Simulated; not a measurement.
Here is a crystal structure:

Space group P3m1 (No. 156). a = 3.496 Å, b = 3.496 Å, c = 6.754 Å, α = 90.00°, β = 90.00°, γ = 120.00°
```
atom  site  symmetry       x       y       z
  Al    1a       3m.  0.0000  0.0000  0.9710
  Ag    1b       3m.  0.3333  0.6667  0.5457
   S    1b       3m.  0.3333  0.6667  0.1919
   S    1c       3m.  0.6667  0.3333  0.7995
```

Question: Work out the structure from the coordinates.

Answer: This is AlAgS2. The space group is P3m1 (No. 156); the lattice is primitive hexagonal. In the cell are 1 Al, 1 Ag, 2 S, which makes 1 formula unit. The Al atoms are each bonded to six S in a distorted octahedral arrangement at 2.33 to 2.51 Å. The Ag atoms are each bonded to four S at 2.39 to 2.65 Å. S takes two kinds of site: 1b with three Al and one Ag (2.51 Å to Al, 2.39 Å to Ag); 1c with three Al and three Ag in a distorted octahedral arrangement (2.33 Å to Al, 2.65 Å to Ag). The bonds build a three-dimensional framework.

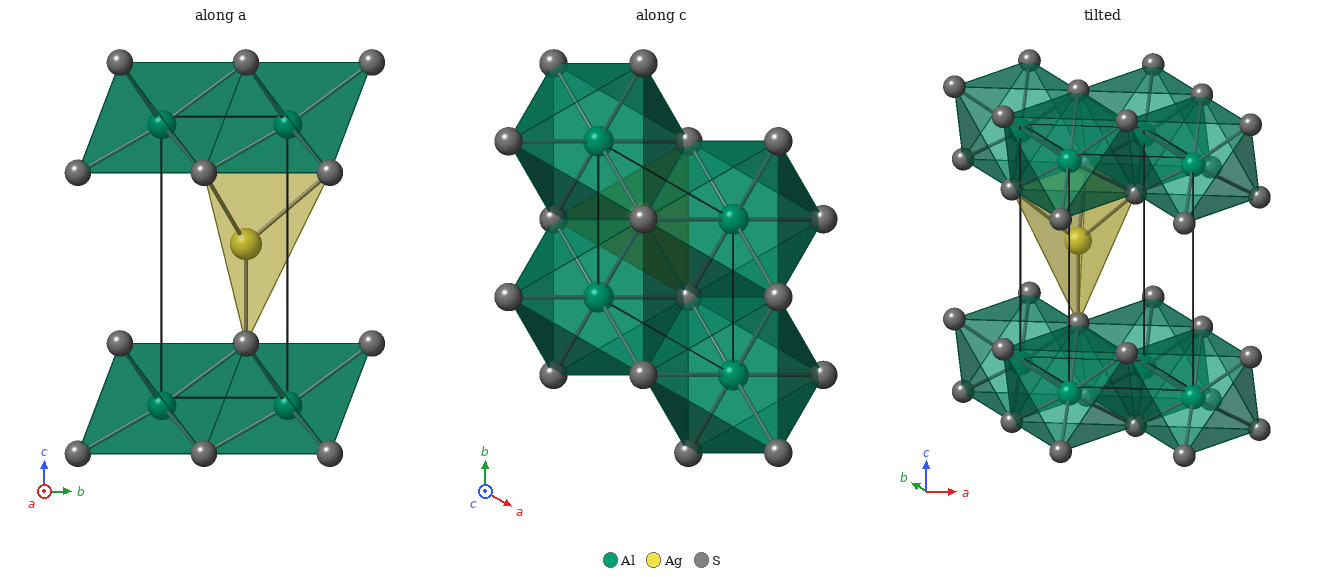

Shown here is a polyhedral view of the crystal, taken along the a axis, along the c axis and slightly off an axis. Lines trace the edges of the conventional unit cell. Some atoms of the next cells are drawn as well. Colours: aluminium teal, silver yellow, sulfur grey.

The cell started as a structure as deposited in the Crystallography Open Database. The cell was then strained or its atoms displaced on purpose. The program was used for an electronic-structure calculation on it.

At this level of theory the cell isn't at rest (force components up to 3.3 eV/Å), so its distances can differ from those at equilibrium, the more so the softer the solid.

Time and hardware: the PBEsol single point behind this (4 atoms in its input) took 7.3 s (wall time) on one thread (processor not recorded). The program was a development build.
